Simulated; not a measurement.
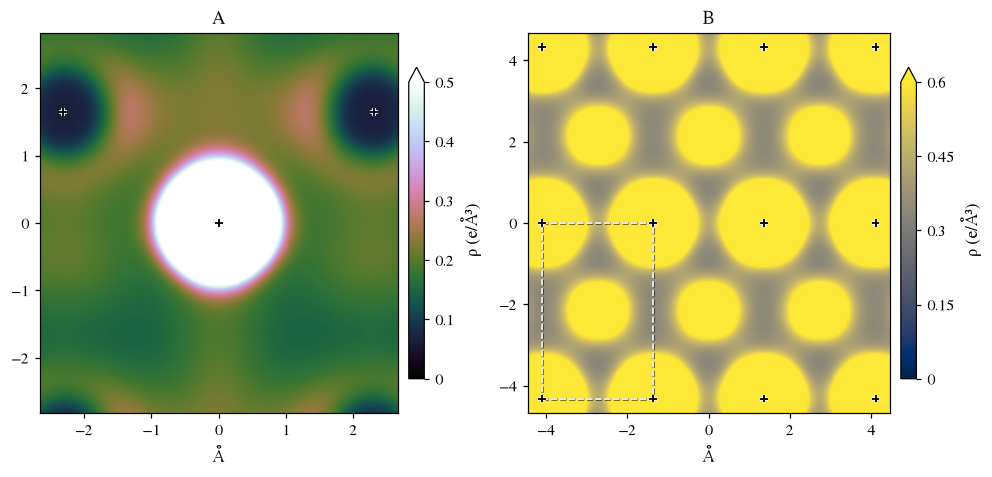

The valence charge density (pseudo) of 2 systems, each on a plane through atoms (crosses mark nuclei in the plane).

The calculation used an electronic-structure code, Kohn-Sham DFT of a periodic cell, PBEsol, built-in PAW.

System 1: Os, the (100) plane of the conventional cell. Space group P6₃/mmc; computed pressure about −3 GPa in this cell.

System 2: TiAl, the (110) plane of the conventional cell. Space group P-6m2; a cell that goes back to a database of computed crystals (as listed there, or changed since), not necessarily the ambient phase.

Match each panel to its system.

Answer. Panel A is system 2, TiAl: the plane holds Ti and Al. Ti–Al (2.83 Å): ρ is about 0.21 e/Å³ halfway. Panel B is system 1, Os: the plane holds Os. Os–Os (2.73 Å): the density is about 0.45 e/Å³ at the midpoint.

Wall times with 2 atoms in the input: PBEsol band structure, 2.9 s; PBEsol cell relaxation, 9 s. They ran on 2 threads of Arm Neoverse V1. The times give a sense of scale, and aren't a controlled comparison. The hosts were shared, and the program was a development build.
